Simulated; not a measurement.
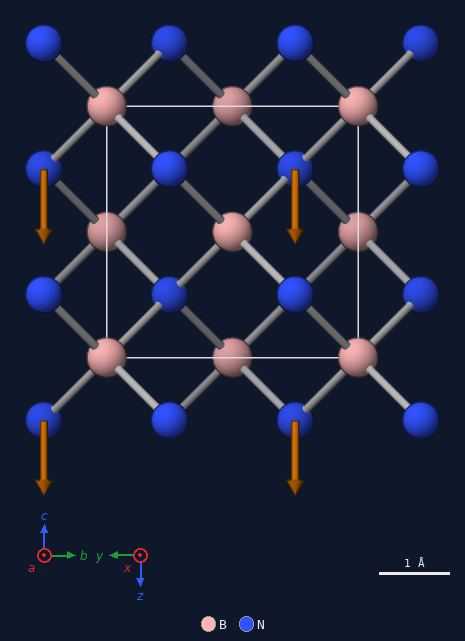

Solid BN (F-43m): N5 (one in each cell of 8 atoms) is moved along Cartesian [0 0 1], all else fixed. The picture shows the reference cell. The orange arrows give the direction of positive displacement. The picture is a ball-and-stick view of the cell of the calculation, seen along the a axis.

Theory: DFT r2SCAN, scalar-relativistic, plane waves, PAW. (plane-wave cutoff 500 eV; k-point mesh 6 × 6 × 6; occupations gaussian; smearing width 0.05 eV; no spin polarisation). Energies (free energies at the smearing named) are counted from the cell as listed in its source, which wasn't relaxed.

The input:
```yaml
crystal:
  lattice:
    - [3.626002, 0.0, 0.0]
    - [0.0, -3.626002, 0.0]
    - [0.0, 0.0, -3.626002]
  atoms:
    - { symbol: B, position: [0.0, 0.5, 0.5] }
    - { symbol: B, position: [0.5, 0.0, 0.5] }
    - { symbol: B, position: [0.5, 0.5, 0.0] }
    - { symbol: B, position: [0.0, 0.0, 0.0] }
    - { symbol: "N", position: [0.75, 0.75, 0.75] }
    - { symbol: "N", position: [0.25, 0.25, 0.75] }
    - { symbol: "N", position: [0.25, 0.75, 0.25] }
    - { symbol: "N", position: [0.75, 0.25, 0.25] }
basis:
  ecutwfc: 500
kpoints:
  mp_grid: { grid: [6, 6, 6] }
hamiltonian:
  xc: r2scan
scf:
  occupations: { method: gaussian, width: 0.05 }
output:
  forces: true
  stress: true
  eigenvalues: true
  write_density: true
  write_potential: true
  elf: true
  volumetric_format: npy
```

Command:
```bash
dft run input.yaml --threads 2 --pin off --max-ram 5120MiB --backend cpu --events-out ev --progress --plain --runs-dir out
```

> Give the energy at each point (the displacement: −0.200, −0.150, −0.100, −0.050, 0.000, 0.025, 0.050, 0.075, 0.100, 0.125, 0.150, 0.175, 0.200 Å).

| displacement (Å) | ΔE (meV/cell) |
| --- | --- |
| −0.200 | 703 |
| −0.150 | 398 |
| −0.100 | 178 |
| −0.050 | 45 |
| 0.000 | 0 |
| 0.025 | 11 |
| 0.050 | 45 |
| 0.075 | 100 |
| 0.100 | 178 |
| 0.125 | 277 |
| 0.150 | 398 |
| 0.175 | 540 |
| 0.200 | 703 |

Points that are alike by symmetry were computed once.

Of the computed points the lowest is at the displacement 0.00 Å, 0 meV/cell. At the ends of the scan the energy is 703 meV/cell (−0.20 Å) and 703 meV/cell (0.20 Å). A fit over the points gives a curvature at zero of about 36 eV/Å². The well is symmetric. At the highest point the shortest interatomic distance is 1.46 Å, against 1.57 Å in the reference. The distortion takes the space group from F-43m to Cmm2.

As a plot (hollow markers are points alike by symmetry):

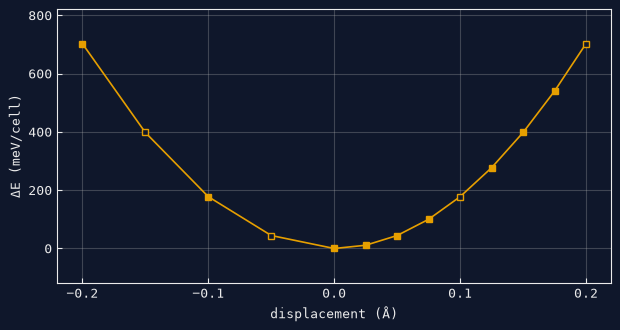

Timing: 9 of the runs behind this (r2SCAN single point; inputs of 8 atoms) took 3.2 to 8.4 s of wall time each (median 3.4 s), on 2 threads of AMD EPYC (Zen 3) or Intel Xeon 6975P-C (Granite Rapids). The hosts were shared, and the program was a development build.
